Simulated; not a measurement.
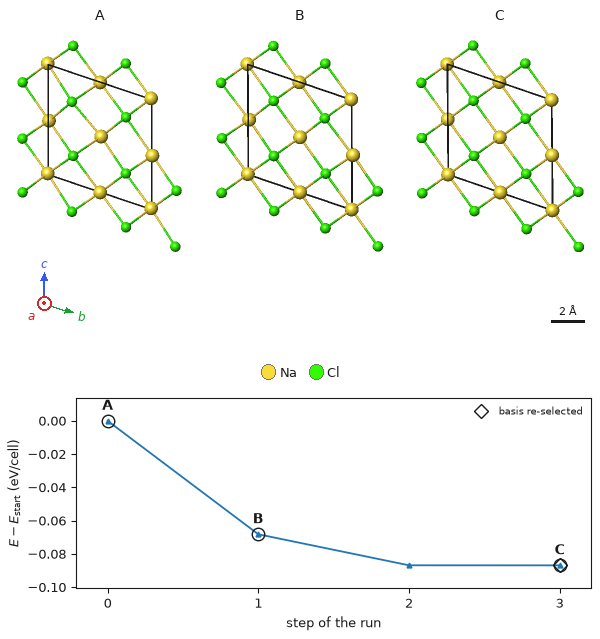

Frames of a relaxation of solid NaCl (built on the database structure type), marked on the history of the run. A ball-and-stick model of the cell of the calculation, reduced to other axes, seen along the a axis. Lengths and directions refer to the drawn axes.

Case: shaken.

All numbers below come from DFT, PBEsol, plane waves, PAW.

Input file:
```yaml
crystal:
  lattice:
    - [-0.0389843736, 5.5432642612, 5.6193971751]
    - [2.7832506813, -0.0032520744, 2.7934584751]
    - [5.5660284046, 5.5103110785, -0.0060311908]
  atoms:
    - { symbol: Na, position: [0.0092958821, -0.021354627, 0.0049330088] }
    - { symbol: Cl, position: [0.2483904083, 0.5081380536, 0.2495654669] }
    - { symbol: Na, position: [-0.0025866598, 0.0230946504, 0.4978053688] }
    - { symbol: Cl, position: [0.2469279975, 0.4760327329, 0.7586973082] }
    - { symbol: Na, position: [0.4930815028, 0.0136620837, -0.0080160132] }
    - { symbol: Cl, position: [0.7605492628, 0.4801255213, 0.2477617806] }
    - { symbol: Na, position: [0.5085776056, -0.007949211, 0.4880595259] }
    - { symbol: Cl, position: [0.735108069, 0.4704569504, 0.7707904752] }
kpoints:
  mp_grid: { grid: [6, 6, 6] }
hamiltonian:
  xc: pbesol
scf:
  occupations: { method: fermi_dirac, width: 0.05 }
relax:
  f_tol: 0.01
  cell: {}
  max_steps: 120
output:
  write_density: true
  write_potential: true
  elf: true
  volumetric_format: npy
```

Run as
```bash
dft run input.yaml --threads 2 --pin off --max-ram 2211MiB --backend cpu --events-out ev --progress --plain --runs-dir out
```

### Describe the path.

Cl8 moves most relative to the cell: 0.15 Å roughly along [−3 3 2]. Largest moves by element: Cl 0.15 Å, Na 0.10 Å. The volume changes by +1.5 %, with a 3.943 → 3.960 Å (+0.4 %), b 6.781 → 6.857 Å (+1.1 %), c 6.835 → 6.861 Å (+0.4 %), α 108.6° → 109.4°, γ 90.2° → 90.0°. Some distances before and after: Na3–Cl8 3.020 → 2.801 Å, Na5–Cl8 2.640 → 2.796 Å, Cl4–Na5 2.653 → 2.798 Å, Na1–Cl2 2.675 → 2.797 Å. Among the angles between lasting bonds that change: Na3–Cl8–Na5 171.3° → 179.8°, Na1–Cl8–Na7 171.9° → 180.0°, Cl2–Na7–Cl8 173.7° → 179.9°. The space group (tolerance 0.01 Å) goes from P1 (No. 1) to Fm-3m (No. 225). Over 2 accepted moves (3 points after the start) the energy falls by 86.9 meV per cell of the calculation. The largest force component goes from 0.36 to 0.0059 eV/Å. The pressure goes from 0.66 to 0.02 GPa. The SCF was repeated once at an unchanged geometry on a basis and grid sized afresh for the cell, which shifted the energy by less than 0.05 meV per cell of the calculation at most. Energy changes below include the shifts from bases selected anew. From step 0 to 1: Cl8 moves most (0.13 Å), volume +0.6 %, energy −68.2 meV per cell of the calculation. From step 1 to 3: Na5 moves most (0.08 Å), volume +0.9 %, energy −18.7 meV per cell of the calculation.

```tsv
step	E − E(0), meV/atom	largest force component, eV/Å	pressure, GPa	volume, Å³/atom	note
0	0.00	0.3644	0.66	21.646	
1	-8.52	0.1498	0.31	21.766	
2	-10.85	0.0060	0.02	21.963	
3	-10.86	0.0059	0.02	21.963	same geometry, new basis
```

Time and hardware: the PBEsol relaxation behind this (8 atoms in its input) needed 92 s of wall time on 2 threads of Arm Neoverse V2, with a peak memory of 0.81 GiB. The host was shared with other jobs. The program was a development build.
